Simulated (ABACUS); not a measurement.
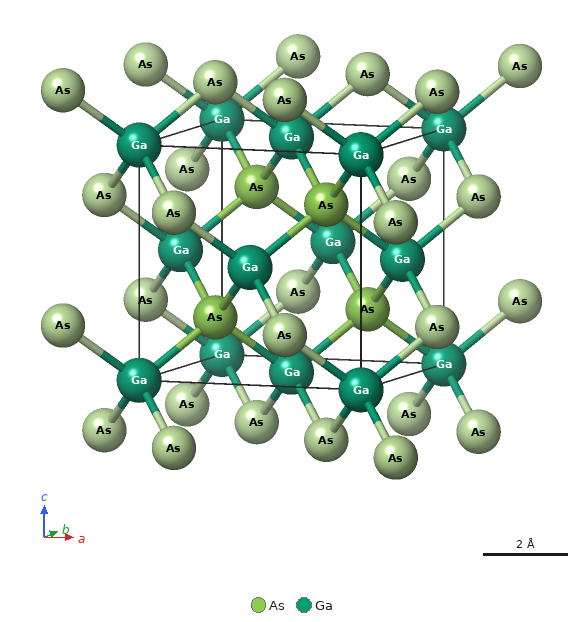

**Figure 1.** The starting structure (ball-and-stick view of the cell 4 times as large as that of the calculation, set on its symmetry axes, seen slightly off an axis; neighbours outside the cell are drawn fainter). Near neighbours in the crystal (not all of them lie inside the picture): As has 4 Ga at 2.45 Å; Ga has 4 As at 2.45 Å.

**Geometry relaxation, with input and output: GaAs (part 1 of 2)**

- system: GaAs (F-43m, 2 atoms in the cell)
- method: Kohn-Sham DFT of a periodic cell, revTPSS, SG15 ONCV 1.2 PBE, no spin polarisation (ABACUS 3.10.1)

The structure derives from an entry of the Crystallography Open Database.

The program's output
```
ABACUS v3.10.1

               Atomic-orbital Based Ab-initio Computation at UStc

 ------------------------------------------------------------------------------------

 READING GENERAL INFORMATION
                           global_out_dir = OUT.GaAs/
                           global_in_card = INPUT
                               pseudo_dir = ./
                              orbital_dir =
                                    DSIZE = 4
                                    GSIZE = 1

 READING UNITCELL INFORMATION
                                    ntype = 2
                  lattice constant (Bohr) = 7.55469
              lattice constant (Angstrom) = 3.99777

 READING ATOM TYPE 1
                               atom label = As
                      L=0, number of zeta = 1
                      L=1, number of zeta = 1
                      L=2, number of zeta = 1
             number of atom for this type = 1

 READING ATOM TYPE 2
                               atom label = Ga
                      L=0, number of zeta = 1
                      L=1, number of zeta = 1
                      L=2, number of zeta = 1
             number of atom for this type = 1

                        TOTAL ATOM NUMBER = 2
CARTESIAN COORDINATES ( UNIT =       7.554689670000 Bohr ).
    atom                   x                   y                   z     mag                  vx                  vy                  vz
tauc_As1            1.0606601718        1.0606601718        1.0606601718  0.0000        0.0000000000        0.0000000000        0.0000000000
tauc_Ga1            0.0000000000        0.0000000000        0.0000000000  0.0000        0.0000000000        0.0000000000        0.0000000000

                          Volume (Bohr^3) = 304.884
                             Volume (A^3) = 45.1791

 Lattice vectors: (Cartesian coordinate: in unit of a_0)
                   +0           +0.707107           +0.707107
            +0.707107                  +0           +0.707107
            +0.707107           +0.707107                  +0
 Reciprocal vectors: (Cartesian coordinate: in unit of 2 pi/a_0)
            -0.707107           +0.707107           +0.707107
            +0.707107           -0.707107           +0.707107
            +0.707107           +0.707107           -0.707107
 The esolver type has been set to : ksdft_pw

                PAO radial cut off (Bohr) = 10

 Read in pseudopotential file is As_ONCV_PBE-1.2.upf
                     pseudopotential type = NC
          exchange-correlation functional = PBE
                 nonlocal core correction = 0
                        valence electrons = 5
                                     lmax = 2
                           number of zeta = 0
                     number of projectors = 6
                           L of projector = 0
                           L of projector = 0
                           L of projector = 1
                           L of projector = 1
                           L of projector = 2
                           L of projector = 2
 XC functional updated to : MGGA_X_REVTPSS+MGGA_C_REVTPSS
          exchange-correlation functional = MGGA_X_REVTPSS+MGGA_C_REVTPSS
                PAO radial cut off (Bohr) = 10

 Read in pseudopotential file is Ga_ONCV_PBE-1.2.upf
                     pseudopotential type = NC
          exchange-correlation functional = PBE
                 nonlocal core correction = 0
                        valence electrons = 13
                                     lmax = 2
                           number of zeta = 0
                     number of projectors = 6
                           L of projector = 0
                           L of projector = 0
                           L of projector = 1
                           L of projector = 1
                           L of projector = 2
                           L of projector = 2
 XC functional updated to : MGGA_X_REVTPSS+MGGA_C_REVTPSS
          exchange-correlation functional = MGGA_X_REVTPSS+MGGA_C_REVTPSS
     initial pseudo atomic orbital number = 0

 SETUP THE ELECTRONS NUMBER
            electron number of element As = 5
      total electron number of element As = 5
            electron number of element Ga = 13
      total electron number of element Ga = 13
            AUTOSET number of electrons:  = 18
                           occupied bands = 9
                                   NBANDS = 13
                                   NLOCAL = 18

%%%%%%%%%%%%%%%%%%%%%%%%%%%%%%%%%%%%%%%%%%%%%%%%%%%%%%%%%%%%%%%%%%%%%%%%%%%%%%%%%%%%%%%%%%%%%%%%%%%%%%%%%%
 Warning: the number of valence electrons in pseudopotential > 3 for Ga: [Ar] 3d10 4s2 4p1
 Pseudopotentials with additional electrons can yield (more) accurate outcomes, but may be less efficient.
 If you're confident that your chosen pseudopotential is appropriate, you can safely ignore this warning.
%%%%%%%%%%%%%%%%%%%%%%%%%%%%%%%%%%%%%%%%%%%%%%%%%%%%%%%%%%%%%%%%%%%%%%%%%%%%%%%%%%%%%%%%%%%%%%%%%%%%%%%%%%

 SETUP THE PLANE WAVE BASIS
 energy cutoff for charge/potential (unit:Ry) = 388
            fft grid for charge/potential = [ 48, 48, 48 ]
                        fft grid division = [ 1, 1, 1 ]
        big fft grid for charge/potential = [ 48, 48, 48 ]
                                     nbxx = 110592
                                     nrxx = 110592

 SETUP PLANE WAVES FOR CHARGE/POTENTIAL
                    number of plane waves = 39237
                         number of sticks = 1519

 PARALLEL PW FOR CHARGE/POTENTIAL
     PROC   COLUMNS(POT)             PW
        1           1519          39237
 --------------- sum -------------------
        1           1519          39237
                            number of |g| = 376
                                  max |g| = 560
                                  min |g| = 0

----------- Double Check Mixing Parameters Begin ------------
mixing_type: broyden
mixing_beta: 0.7
mixing_gg0: 1
mixing_gg0_min: 0.1
mixing_ndim: 8
----------- Double Check Mixing Parameters End ------------

 LATTICE VECTORS: (CARTESIAN COORDINATE: IN UNIT OF A0)
                   +0           +0.707107           +0.707107
            +0.707107                  +0           +0.707107
            +0.707107           +0.707107                  +0
                       right hand lattice = 1
                                   NORM_A = 1
                                   NORM_B = 1
                                   NORM_C = 1
                           ALPHA (DEGREE) = 60
                           BETA  (DEGREE) = 60
                           GAMMA (DEGREE) = 60

 The lattice vectors have been changed (STRU_SIMPLE.cif)

(for optimal symmetric configuration:)
                             BRAVAIS TYPE = 3
                     BRAVAIS LATTICE NAME = 03. Cubic F (face-centered)
                                    ibrav = 3
                                    IBRAV = 3
                                  BRAVAIS = FACE CENTERED CUBIC
                       LATTICE CONSTANT A = 1.41421
Original cell was already a primitive cell.
                        ROTATION MATRICES = 48
              PURE POINT GROUP OPERATIONS = 24
                   SPACE GROUP OPERATIONS = 24
                                       C2 = 3
                                       C3 = 8
                                       C4 = 0
                                       C6 = 0
                                       S1 = 6
                                       S3 = 0
                                       S4 = 6
                                       S6 = 0
                              POINT GROUP = T_d
                                       C2 = 3
                                       C3 = 8
                                       C4 = 0
                                       C6 = 0
                                       S1 = 6
                                       S3 = 0
                                       S4 = 6
                                       S6 = 0
               POINT GROUP IN SPACE GROUP = T_d

 SETUP K-POINTS
                                    nspin = 1
                   Input type of k points = Monkhorst-Pack(Gamma)
                                   nkstot = 125
                       right hand lattice = 1
(for reciprocal lattice: )
                             BRAVAIS TYPE = 2
                     BRAVAIS LATTICE NAME = 02. Cubic I (body-centered)
                                    ibrav = 2
                       right hand lattice = 1
(for k-lattice: )
                             BRAVAIS TYPE = 2
                     BRAVAIS LATTICE NAME = 02. Cubic I (body-centered)
                                    ibrav = 2
                       right hand lattice = 1
                        ROTATION MATRICES = 48
                               nkstot_ibz = 10
K-POINTS REDUCTION ACCORDING TO SYMMETRY
     IBZ    DIRECT_X    DIRECT_Y    DIRECT_Z  WEIGHT  ibz2bz
       1  0.00000000  0.00000000  0.00000000  0.0080       0
       2  0.20000000  0.20000000  0.20000000  0.0640       1
       3  0.40000000  0.40000000  0.40000000  0.0640       2
       4  0.20000000  0.20000000  0.00000000  0.0480       6
       5  0.40000000  0.40000000  0.20000000  0.1920       7
       6 -0.40000000  0.40000000  0.40000000  0.1920       8
       7  0.40000000  0.20000000  0.20000000  0.0960       9
       8  0.40000000  0.40000000  0.00000000  0.0480      12
       9 -0.20000000  0.40000000  0.40000000  0.0960      13
      10 -0.40000000  0.40000000  0.20000000  0.1920      38

                               nkstot now = 10
[... K-POINTS DIRECT COORDINATES: 10 rows ...]

           k-point number in this process = 3
       minimum distributed K point number = 2
[... stars of the k points ...]

[... K-POINTS CARTESIAN COORDINATES: 3 rows ...]

[... K-POINTS DIRECT COORDINATES: 3 rows ...]

 SETUP PLANE WAVES FOR WAVE FUNCTIONS
     energy cutoff for wavefunc (unit:Ry) = 97
              fft grid for wave functions = [ 48, 48, 48 ]
                    number of plane waves = 5601
                         number of sticks = 421

 PARALLEL PW FOR WAVE FUNCTIONS
     PROC   COLUMNS(POT)             PW
        1            421           5601
 --------------- sum -------------------
        1            421           5601

 SETUP NONLOCAL PSEUDOPOTENTIALS IN PLANE WAVE BASIS
 As non-local projectors:
 projector 1 L=0
 projector 2 L=0
 projector 3 L=1
 projector 4 L=1
 projector 5 L=2
 projector 6 L=2
 Ga non-local projectors:
 projector 1 L=0
 projector 2 L=0
 projector 3 L=1
 projector 4 L=1
 projector 5 L=2
 projector 6 L=2
      TOTAL NUMBER OF NONLOCAL PROJECTORS = 36

 Init Non-Local PseudoPotential table :
 Init Non-Local-Pseudopotential done.

                                     npwx = 4957

 -------------------------------------------
 STEP OF RELAXATION : 1
 -------------------------------------------
                                 init_chg = atomic

 PW ALGORITHM --------------- ION=   1  ELEC=   1--------------------------------
 Notice: Threshold on eigenvalues was too large.
 hsover_error=0.18 > DRHO=0.121549
 Origin diag ethr = 0.01
 New diag ethr = 0.000675271

 Density error is 0.113003025116
                          Error Threshold = 0.000675270904983
----------------------------------------------------------
     Energy           Rydberg                 eV
----------------------------------------------------------
 E_KohnSham     -143.4344508520      -1951.5258210877
 E_Harris       -144.3791932807      -1964.3797012605
 E_Fermi        0.5409986612         7.3606644022
----------------------------------------------------------

 PW ALGORITHM --------------- ION=   1  ELEC=   2--------------------------------

 Density error is 0.0291093009601
                          Error Threshold = 0.000627794583977
----------------------------------------------------------
     Energy           Rydberg                 eV
----------------------------------------------------------
 E_KohnSham     -143.5328735801      -1952.8649310032
 E_Harris       -141.8360745381      -1929.7787956703
 E_Fermi        0.5428628823         7.3860284325
----------------------------------------------------------

 PW ALGORITHM --------------- ION=   1  ELEC=   3--------------------------------

 Density error is 0.00363617038184
                          Error Threshold = 0.000161718338667
----------------------------------------------------------
     Energy           Rydberg                 eV
----------------------------------------------------------
 E_KohnSham     -143.5418443584      -1952.9869847031
 E_Harris       -143.1701141114      -1947.9293352256
 E_Fermi        0.5487316093         7.4658765594
----------------------------------------------------------

 PW ALGORITHM --------------- ION=   1  ELEC=   4--------------------------------

 Density error is 0.000444055336269
                          Error Threshold = 2.02009465658e-05
----------------------------------------------------------
     Energy           Rydberg                 eV
----------------------------------------------------------
 E_KohnSham     -143.5429612927      -1953.0021813744
 E_Harris       -143.6714374641      -1954.7501893630
 E_Fermi        0.5545363212         7.5448537167
----------------------------------------------------------

 PW ALGORITHM --------------- ION=   1  ELEC=   5--------------------------------

 Density error is 6.17463599836e-05
                          Error Threshold = 2.46697409039e-06
----------------------------------------------------------
     Energy           Rydberg                 eV
----------------------------------------------------------
 E_KohnSham     -143.5429638891      -1953.0022167002
 E_Harris       -143.5972597116      -1953.7409492641
 E_Fermi        0.5537606597         7.5343002996
----------------------------------------------------------

 PW ALGORITHM --------------- ION=   1  ELEC=   6--------------------------------

 Density error is 2.36235211756e-07
                          Error Threshold = 3.43035333242e-07
----------------------------------------------------------
     Energy           Rydberg                 eV
----------------------------------------------------------
 E_KohnSham     -143.5429797812      -1953.0024329225
 E_Harris       -143.5459288600      -1953.0425571990
 E_Fermi        0.5537531027         7.5341974818
----------------------------------------------------------

 PW ALGORITHM --------------- ION=   1  ELEC=   7--------------------------------

 Density error is 6.19232337805e-08
                          Error Threshold = 1.31241784309e-09
----------------------------------------------------------
     Energy           Rydberg                 eV
----------------------------------------------------------
 E_KohnSham     -143.5429799670      -1953.0024354508
 E_Harris       -143.5415757753      -1952.9833304423
 E_Fermi        0.5538043908         7.5348952923
```

The command was `OMP_NUM_THREADS=1 mpirun -np 4 abacus > log`.
